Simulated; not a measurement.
## Si: 6 runs along one coordinate

System: Si (slab, 5 atoms in the cell).
Method: DFT LDA, scalar-relativistic, plane waves, PAW, spin-polarised.

The 6 runs differ only in the geometry, by a shift of atoms along one path in a fixed cell. The shift s is measured from run 4: Si5 moves along the Cartesian direction (0.00, 0.00, −1.00). The structure derives from an entry of the Crystallography Open Database.

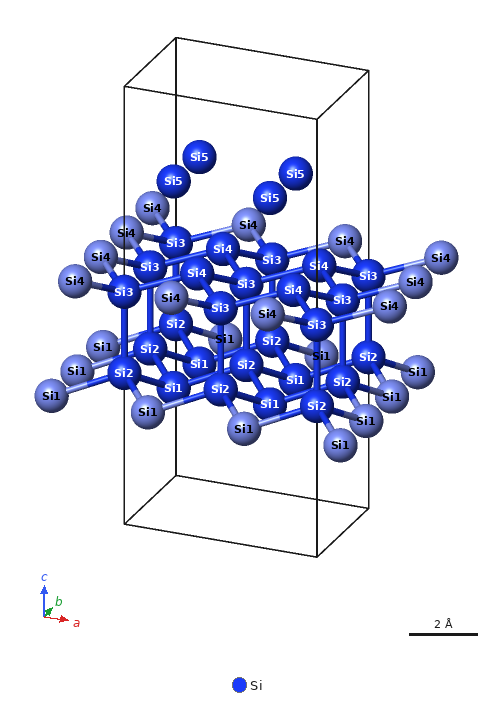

Figure 1. The structure of run 4 (ball-and-stick view of the 2 × 2 repeat of the cell, with the vacuum cut short, seen slightly off an axis; neighbours outside the cell are drawn fainter; atoms are numbered from 1 in the order of the input).

**Input of run 4**
```yaml
crystal:
  lattice:
    - [3.8197534856, 0.0, 0.0]
    - [-1.9098767428, 3.3080035547, 0.0]
    - [0.0, 0.0, 20.8774703619]
  atoms:
    - { symbol: Si, position: [0.3333333333, 0.6666666667, 0.1915940931] }
    - { symbol: Si, position: [0.0, 0.0, 0.2289407592] }
    - { symbol: Si, position: [0.0, 0.0, 0.3465910495] }
    - { symbol: Si, position: [0.6666666667, 0.3333333333, 0.3773191975] }
    - { symbol: Si, position: [1.3333333333, -0.3333333333, 0.4908386976], spin: 2.0 }
basis:
  ecutwfc: 420
kpoints:
  mp_grid: { grid: [9, 9, 1] }
hamiltonian:
  xc: lda
scf:
  occupations: { method: gaussian, width: 0.05 }
output:
  forces: true
  eigenvalues: true
  populations: true
magnetization:
  spin_polarized: true
efield:
  axis: 3
  dipole_correction: true
  ramp_width: 0.04
```

Command:
```bash
dft run input.yaml --threads 1 --pin off --max-ram 3072MiB --backend cpu --events-out ev --progress --plain --runs-dir out
```

Run 3 differs from it as follows:
```diff
-    - { symbol: Si, position: [1.3333333333, -0.3333333333, 0.4908386976], spin: 2.0 }
+    - { symbol: Si, position: [1.3333333333, -0.3333333333, 0.5099981069], spin: 2.0 }
```

**Results, with one run withheld**

```tsv
run	shift s of Si5 (Å)	free energy per atom, from the lowest run given (meV)	force along the path (eV/Å)
1	−1.6000	450.76	0.260
2	−0.9000	387.72	0.697
3	−0.4000	?	?
4	0.0000	212.80	1.187
5	1.2800	0.00	−0.080
6	2.5600	255.59	−0.590
```

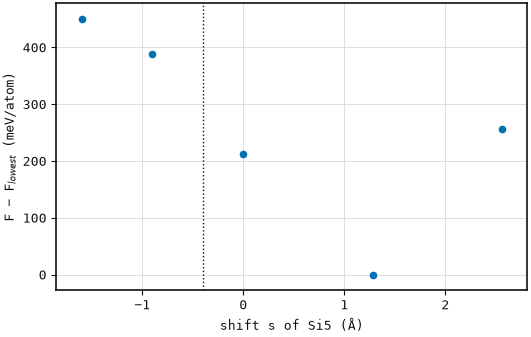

Figure 2. Free energy per atom of the runs given; the dotted line marks run 3.

Estimate the energy of run 3 from the others.

A cubic polynomial in the coordinate, fitted to the 5 runs given, misses them by at most 5.10 meV per atom. With x = s − 0.2680, it reads F = 148.18 − 215.1 x + 35.329 x² + 34.411 x³ (meV per atom). At run 3 it gives 297.37 meV per atom, and the run itself gives 301.10. The slope of the fit gives a force −dF/ds of 1.081 eV/Å along the path (summed over the atoms that move), and the printed forces give 1.024 eV/Å. The fit has its minimum at s = 1.4093 Å.

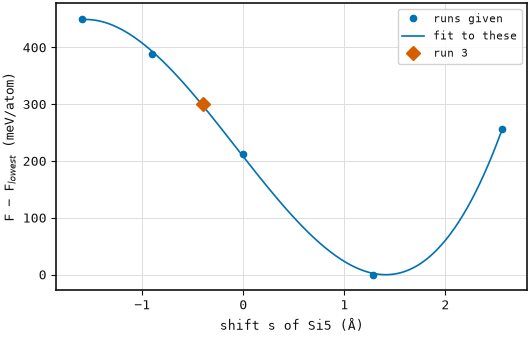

Figure 3. The fit and the withheld run.

**Output, shortened to warnings, some set-up lines, iterations and results (run 3)**
```
Basis set: ecut = 420 eV, 5169 PW (Γ)
Symmetry: 6 space group operations
k-points: 12 of 81 (time reversal used)
Initial density: superposition of atomic densities (neutral atoms: chi_scale 0, normalization atom)
[...]
SCF iter   1: F=—  HF=-3039.368466 eV  |F-HF|=—  |Δ(HF+E_count)|=         —  Δρ=2.01e-2 (↑2.01e-2 ↓1.29e-2)  dr2=1.84e1  dr2_m=2.17e-1  M=0.704 μB ∫|m|=0.733 μB  β_m=0.30  …
SCF iter   2: F=—  HF=-3038.766392 eV  |F-HF|=—  |Δ(HF+E_count)|=   6.02e-1  Δρ=1.41e-2 (↑1.41e-2 ↓8.88e-3)  dr2=9.87e0  dr2_m=1.01e-1  M=0.757 μB ∫|m|=0.767 μB  β_m=0.30  …
SCF iter   3: F=—  HF=-3038.588542 eV  |F-HF|=—  |Δ(HF+E_count)|=   1.78e-1  Δρ=1.06e-2 (↑5.93e-3 ↓1.06e-2)  dr2=1.57e1  dr2_m=5.08e-2  M=0.664 μB ∫|m|=0.752 μB  β_m=0.30  …
SCF iter   4: F=—  HF=-3038.266398 eV  |F-HF|=—  |Δ(HF+E_count)|=   3.22e-1  Δρ=4.39e-3 (↑3.38e-3 ↓4.39e-3)  dr2=3.81e-1  dr2_m=2.30e-2  M=0.776 μB ∫|m|=0.792 μB  β_m=0.30  …
SCF iter   5: F=—  HF=-3038.258634 eV  |F-HF|=—  |Δ(HF+E_count)|=   7.76e-3  Δρ=3.83e-3 (↑3.83e-3 ↓2.53e-3)  dr2=2.26e-1  dr2_m=1.67e-2  M=0.711 μB ∫|m|=0.717 μB  β_m=0.30  …
[... 12 lines ...]
SCF iter  18: F=—  HF=-3038.304340 eV  |F-HF|=—  |Δ(HF+E_count)|=   7.78e-7  Δρ=3.59e-6 (↑2.20e-6 ↓3.59e-6)  dr2=3.12e-7  dr2_m=7.97e-9  M=0.541 μB ∫|m|=0.550 μB  β_m=1.20  …
SCF iter  19: F=—  HF=-3038.304340 eV  |F-HF|=—  |Δ(HF+E_count)|=   6.75e-8  Δρ=9.35e-7 (↑9.35e-7 ↓7.58e-7)  dr2=8.57e-9  dr2_m=2.37e-10  M=0.541 μB ∫|m|=0.550 μB  β_m=1.20  …
SCF iter  20: F=-3038.304340 eV  HF=-3038.304340 eV  |F-HF|=1.38e-9  |Δ(HF+E_count)|=   6.14e-9  Δρ=3.05e-7 (↑2.92e-7 ↓3.05e-7)  dr2=1.64e-9  dr2_m=2.74e-11  M=0.541 μB …
SCF iter  21: F=-3038.304340 eV  HF=-3038.304340 eV  |F-HF|=5.28e-11  |Δ(HF+E_count)|=   2.46e-8  Δρ=1.20e-7 (↑1.20e-7 ↓1.20e-7)  dr2=1.31e-10  dr2_m=1.96e-12  M=0.541 μB …
SCF 1 converged in 21 iterations: F = -3038.304340 eV  dr2 = 1.31e-10
this state was not tested for a lower state beside it, because the mixer in use, unlike msr1, does not test its closes by its own steps (another_mixer; see scf.mixing.algorithm and scf.lower_state_search)
SCF converged after 21 iterations
Magnetization: 0.5410 μB (10.2705 up, 9.7295 down)
Absolute magnetization: 0.5504 μB (∫|ρ↑−ρ↓|, with the PAW one-centre terms)
Spin contamination: 0.0034 ħ² per cell (⟨S²⟩ above its minimum at these occupations)
Per-site moments (μB) at R_I (Å): [(0.08522616725598404, 0.9648835950262374), (0.01074427848766481, 0.9648835950262374), (0.017293948387733966, 0.947409429655453), (0.007102422107202712, 0.947409429655453), (0.1391468168720452, 1.460529957891303)]
Free energy (F): -3038.304340 eV
Harris-Foulkes:  -3038.304340 eV  (|F-HF|=5.28e-11)
Internal energy: -3038.299524 eV  (E = F + TS)
E sigma→0 (E₀):  -3038.301932 eV
Entropy (-TS):   -0.004817 eV (-0.963 meV/atom)
Fermi energy:    -0.550677 eV
Dipole field:    D = 0.012076 V/Å  (p = 0.017606 e·Å, saw-weighted, corrected)
Work function:   Φ+ = 4.5534 eV   Φ− = 4.8055 eV
Levels:          The Fermi level and band energies are counted from a zero that moves with the ramp; work functions are not
--- Per-component energies (eV) ---
  E_band       = -102.853905
  E_kinetic    = 189.758829
  E_local      = -3730.469549  (includes V_loc(G=0)·N_el)
  E_nonlocal   = 134.628425
  E_hartree    = 1771.131778
  E_xc         = -267.416355
  E_vxc        = -226.827494  (∫ρ·V_xc dr)
  E_paw        = -2428.523074  (= ΣΔE_a)
  E_vpaw       = -12.308260  (= ΣTr[D̂ρ^β])
  E_aug_tail   = 0.000031  (compensation charges beyond the density's cutoff)
  E_efield     = 0.000106  (sawtooth field / dipole correction)
  E_vefield    = 0.100596  (∫n·V_field dr)
  E_ewald      = 1292.168630
  E_core_change = 0.421654  (= ΣΔE_core)
  E_smearing   = -0.004817  (= −TS)
  E_closure    = 0.000000  (closes the sum)
  Σ components = -3038.304340   (vs F -3038.304340, Δ=0.00e0)
--- Forces (eV/Å), atoms counted from 1 ---
  atom   1  Si     0.00000000    -0.00000000     0.78135156
  atom   2  Si    -0.00000000     0.00000000    -0.40526925
  atom   3  Si     0.00000000    -0.00000000    -0.49312904
  atom   4  Si     0.00000000     0.00000000     1.14078229
  atom   5  Si    -0.00000000     0.00000000    -1.02373879
  max |Σ_I F_I| component: 3.22e-6 eV/Å
--- Löwdin populations: 5 sites ---
  site symbol       q [e]    m [muB]
     0     Si      3.9491     0.2713
     1     Si      3.9807     0.0041
     2     Si      3.8963     0.0388
     3     Si      3.9955     0.0166
     4     Si      3.9732     0.2021
  spilling = 0.010264 (of n_electrons = 20.000000)
```

Cost: 6 timed runs behind this (LDA single point; inputs of 5 atoms) took 9.3 to 14 s of wall time each (median 9.9 s), on one thread of Intel Xeon 6975P-C (Granite Rapids). The hosts were shared, and the program was a development build.
